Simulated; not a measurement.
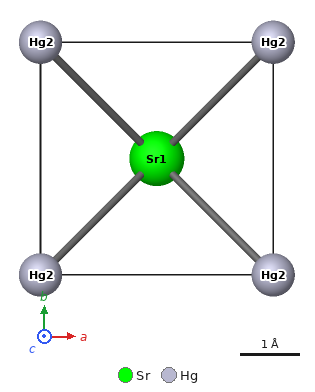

This is the input geometry for a relaxation of solid SrHg (a generated structure, set up in Pm-3m). The picture is a ball-and-stick view of the cell of the calculation, seen along the c axis.

Case: Y → Sr on all its sites, cell and atoms relaxed.

Method: DFT PBE, scalar-relativistic, plane waves, PAW.

Input file:
```yaml
crystal:
  lattice:
    - [3.9949511228, 0.0, 0.0]
    - [0.0, 3.9949511228, 0.0]
    - [0.0, 0.0, 3.9949511228]
  atoms:
    - { symbol: Sr, position: [0.5, 0.5, 0.5] }
    - { symbol: Hg, position: [0.0, 0.0, 0.0] }
basis:
  ecutwfc: 420
kpoints:
  mp_grid: { grid: [10, 10, 10] }
hamiltonian:
  xc: pbe
scf:
  occupations: { method: gaussian, width: 0.1 }
output:
  forces: true
  stress: true
  eigenvalues: true
relax:
  adjacent_minimum: "off"
  f_tol: 0.01
  max_steps: 60
  cell: { stress_tol: 0.1 }
```

Predict the outcome.

The atoms keep their places relative to the cell (all moves are under 0.005 Å). The drawn cell changes as follows: a = b = c 3.995 → 4.017 Å (+0.5 %); the volume changes by +1.7 %. Near-neighbour distances that change, for instance: Sr1–Hg2 3.460 → 3.479 Å. The space group stays Pm-3m (No. 221). After 2 accepted moves (3 points after the start) the energy has fallen by 0.8 meV per atom. All forces vanish by symmetry, so only the cell relaxes. The pressure goes from 0.48 to 0.00 GPa. The SCF was repeated once at an unchanged geometry on a basis and grid sized afresh for the cell, which shifted the energy by 0.1 meV per atom at most.

Step by step:

| step | E − E(0), meV/atom | pressure, GPa | volume, Å³/atom | note |
| --- | --- | --- | --- | --- |
| 0 | 0.00 | 0.48 | 31.879 |  |
| 1 | -0.67 | 0.13 | 32.258 |  |
| 2 | -0.71 | 0.00 | 32.405 |  |
| 3 | -0.78 | 0.00 | 32.405 | same geometry, new basis |

The PBE cell relaxation behind this (2 atoms in its input) took 19 s of wall time on one thread (processor not recorded). The program was a development build.
